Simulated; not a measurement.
# Energy of AlNi3 along a strain of the cell

System: AlNi3 (R-3m, 4 atoms in the cell).
Method: DFT PBEsol, scalar-relativistic, plane waves, PAW, PAW set soft_1, no spin polarisation.

The 6 runs differ only in the geometry, by a strain of the cell at fixed fractional positions. Against run 3, the strain is εxx = 0.45 η, εxy = η, εxz = η, εyy = 0.45 η, εyz = η and εzz = 0.45 η. The structure derives from a Materials Project entry.

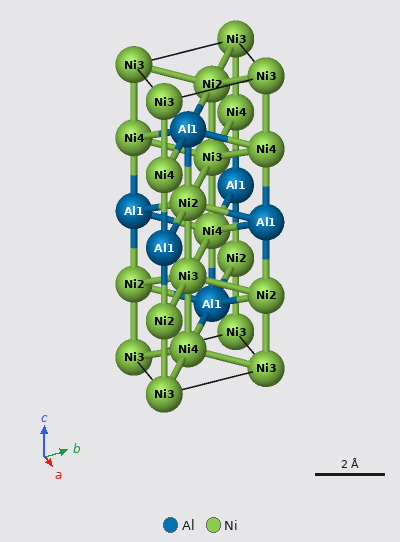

Figure 1. The structure of run 3 (ball-and-stick view of the cell 3 times as large as that of the calculation, set on its symmetry axes, seen slightly off an axis; atoms are numbered from 1 in the order of the input).

**Input of run 3**
```yaml
crystal:
  lattice:
    - [-0.1978898751, 2.6728529935, 2.6728529935]
    - [2.6728529935, -0.1978898751, 2.6728529935]
    - [2.6728529935, 2.6728529935, -0.1978898751]
  atoms:
    - { symbol: Al, position: [0.5, 0.5, 0.5] }
    - { symbol: Ni, position: [0.25, 0.25, 0.25] }
    - { symbol: Ni, position: [0.0, 0.0, 0.0] }
    - { symbol: Ni, position: [0.75, 0.75, 0.75] }
basis:
  ecutwfc: 520.0
kpoints:
  mp_grid: { grid: [14, 14, 14] }
hamiltonian:
  xc: pbesol
  pseudopotentials: { kind: paw, paw: { folder: soft_1 } }
scf:
  occupations: { method: gaussian, width: 0.15 }
output:
  forces: true
  stress: true
  eigenvalues: true
```

Command:
```bash
dft run input.yaml --threads 4 --pin off --max-ram 8192MiB --backend cpu --events-out ev --progress --plain --runs-dir out
```

Lattice vectors (Å) and fractional positions of run 3:
```
  -0.197890    2.672853    2.672853
   2.672853   -0.197890    2.672853
   2.672853    2.672853   -0.197890
Al  0.500000  0.500000  0.500000
Ni  0.250000  0.250000  0.250000
Ni  0.000000  0.000000  0.000000
Ni  0.750000  0.750000  0.750000
```

Run 5 differs from it as follows:
```diff
-    - [-0.1978898751, 2.6728529935, 2.6728529935]
-    - [2.6728529935, -0.1978898751, 2.6728529935]
-    - [2.6728529935, 2.6728529935, -0.1978898751]
+    - [-0.0674122692, 2.7650360153, 2.7650360153]
+    - [2.7650360153, -0.0674122692, 2.7650360153]
+    - [2.7650360153, 2.7650360153, -0.0674122692]
```

**Results, with one run withheld**

```csv
run,strain parameter η (%),"free energy per atom, from the lowest run given (meV)",pressure (GPa)
1,−2.3729,319.08,26.27
2,−1.2025,170.17,17.55
3,0.0000,65.93,10.45
4,1.2292,0.00,4.80
5,2.4919,?,?
6,10.6029,144.27,−7.76
```

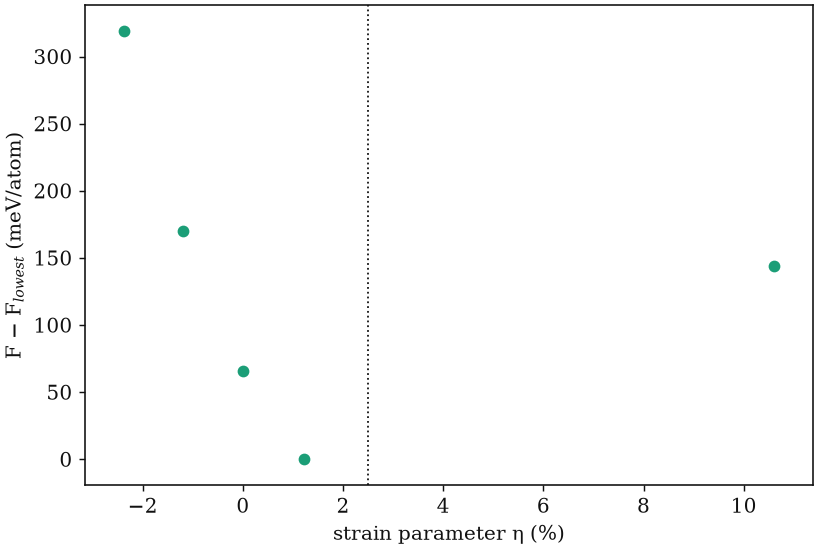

Figure 2. Free energy per atom of the runs given; the dotted line marks run 5.

What should run 5 give?

A cubic polynomial in the coordinate, fitted to the 5 runs given, misses them by at most 0.52 meV per atom. With x = η − 1.6513, it reads F = −13.635 − 28.015 x + 10.946 x² − 0.65308 x³ (meV per atom). At run 5 it gives −29.84 meV per atom, and the run itself gives −34.27. The fit has its minimum at η = 3.1255 %.

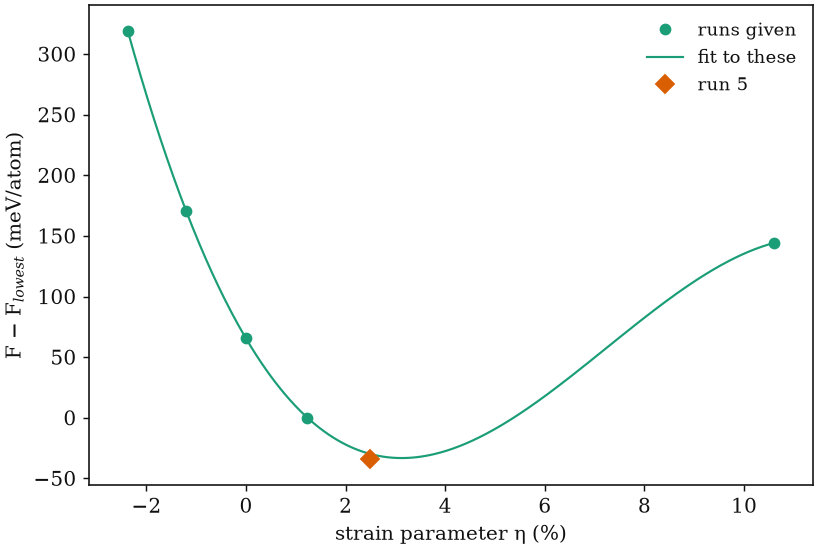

Figure 3. The fit and the withheld run.

**Output, shortened to warnings, some set-up lines, iterations and results (run 5)**
```
Warning: [file] the record states the generating functional pbe (its physics header spells it `PBE`), which answers neither for hamiltonian.xc's functional nor for the pbesol family's — results may be inconsistent (PPs are generated against a specific XC)
Warning: [file] the record states the generating functional pbe (its physics header spells it `PBE`), which answers neither for hamiltonian.xc's functional nor for the pbesol family's — results may be inconsistent (PPs are generated against a specific XC)
Basis set: ecut = 520 eV, 1205 PW (Γ), exchange–correlation on 60×60×60 points (8 copies of the dense FFT grid, shifted against one another)
Symmetry: 12 space group operations
k-points: 288 of 2744
Initial density: superposition of atomic densities (chi_scale 0.1, normalization cell, long waves kept (reshape's long-wave potential 0.00 eV rms))
[...]
SCF iter   1: F=—  HF=-17941.445392 eV  |F-HF|=—  |Δ(HF+E_count)|=         —  Δρ=5.27e-2  dr2=1.30e0  ethr=3.10e-3  ⟨swp⟩=5.1  Hψ=39656  notcnv=0
SCF iter   2: F=—  HF=-17941.209804 eV  |F-HF|=—  |Δ(HF+E_count)|=   2.36e-1  Δρ=2.64e-2  dr2=4.88e-1  ethr=2.29e-3  ⟨swp⟩=2.1  Hψ=13794  notcnv=0  defer=375
SCF iter   3: F=—  HF=-17941.043547 eV  |F-HF|=—  |Δ(HF+E_count)|=   1.66e-1  Δρ=1.57e-2  dr2=1.31e-1  ethr=8.56e-4  ⟨swp⟩=2.0  Hψ=15954  notcnv=0  defer=375
SCF iter   4: F=—  HF=-17941.008576 eV  |F-HF|=—  |Δ(HF+E_count)|=   3.50e-2  Δρ=4.36e-3  dr2=5.89e-3  ethr=2.29e-4  ⟨swp⟩=2.0  Hψ=15150  notcnv=0  defer=369
SCF iter   5: F=—  HF=-17941.007956 eV  |F-HF|=—  |Δ(HF+E_count)|=   6.20e-4  Δρ=1.04e-3  dr2=6.15e-4  ethr=1.03e-5  ⟨swp⟩=2.6  Hψ=18847  notcnv=0  defer=357
SCF iter   6: F=—  HF=-17941.007764 eV  |F-HF|=—  |Δ(HF+E_count)|=   1.92e-4  Δρ=2.63e-4  dr2=2.09e-5  ethr=1.08e-6  ⟨swp⟩=2.0  Hψ=14497  notcnv=0  defer=357
SCF iter   7: F=—  HF=-17941.007776 eV  |F-HF|=—  |Δ(HF+E_count)|=   1.18e-5  Δρ=1.04e-4  dr2=2.90e-6  ethr=3.66e-8  ⟨swp⟩=2.0  Hψ=18089  notcnv=0  defer=357
SCF iter   8: F=—  HF=-17941.007775 eV  |F-HF|=—  |Δ(HF+E_count)|=   6.04e-7  Δρ=4.65e-5  dr2=6.90e-7  ethr=5.09e-9  ⟨swp⟩=1.7  Hψ=11214  notcnv=0  defer=357
SCF iter   9: F=-17941.007775 eV  HF=-17941.007775 eV  |F-HF|=1.08e-8  |Δ(HF+E_count)|=   1.12e-7  Δρ=5.47e-6  dr2=9.53e-9  ethr=1.75e-10  ⟨swp⟩=8.4  Hψ=47077  notcnv=0
SCF 1 converged in 9 iterations: F = -17941.007775 eV  dr2 = 9.53e-9
SCF converged after 9 iterations
Free energy (F): -17941.007775 eV
Harris-Foulkes:  -17941.007775 eV  (|F-HF|=1.08e-8)
Internal energy: -17940.976238 eV  (E = F + TS)
E sigma→0 (E₀):  -17940.992006 eV
Entropy (-TS):   -0.031537 eV (-7.884 meV/atom)
Fermi energy:    16.199453 eV
--- Per-component energies (eV) ---
  E_band       = -911.656312
  E_kinetic    = 1052.292890
  E_local      = -9746.105370  (includes V_loc(G=0)·N_el)
  E_nonlocal   = -332.615705
  E_hartree    = 5194.391362
  E_xc         = -376.782822
  E_vxc        = -469.223693  (∫ρ·V_xc dr)
  E_paw        = -5328.524346  (= ΣΔE_a)
  E_vpaw       = -1804.795362  (= ΣTr[D̂ρ^β])
  E_aug_tail   = 0.001181  (compensation charges beyond the density's cutoff)
  E_ewald      = -8404.244434
  E_core_change = 0.611007  (= ΣΔE_core)
  E_smearing   = -0.031537  (= −TS)
  E_closure    = 0.000000  (closes the sum)
  Σ components = -17941.007775   (vs F -17941.007775, Δ=0.00e0)
--- Forces (eV/Å), atoms counted from 1 ---
  atom   1  Al     0.00000000     0.00000000    -0.00000000
  atom   2  Ni     0.03025678     0.03025678     0.03025678
  atom   3  Ni    -0.00000000     0.00000000     0.00000000
  atom   4  Ni    -0.03025678    -0.03025678    -0.03025678
  max |Σ_I F_I| component: 4.51e-17 eV/Å
--- Stress (GPa, compression-positive) ---
        0.373038       3.986031       3.986031
        3.986031       0.373038       3.986031
        3.986031       3.986031       0.373038
  P = ⅓ Tr σ = 0.3730 GPa (3.730 kbar)
```

The program warns: the PAW datasets were made with another functional. The run has no spin polarisation, so a magnetic state may lie lower.

Time and hardware: 6 timed runs behind this (PBEsol single point; inputs of 4 atoms) took 6.2 to 9.8 s of wall time each (median 8.6 s), on 4 threads of AMD EPYC 7R43 (Zen 3). The hosts were shared with other jobs. The program was a development build.
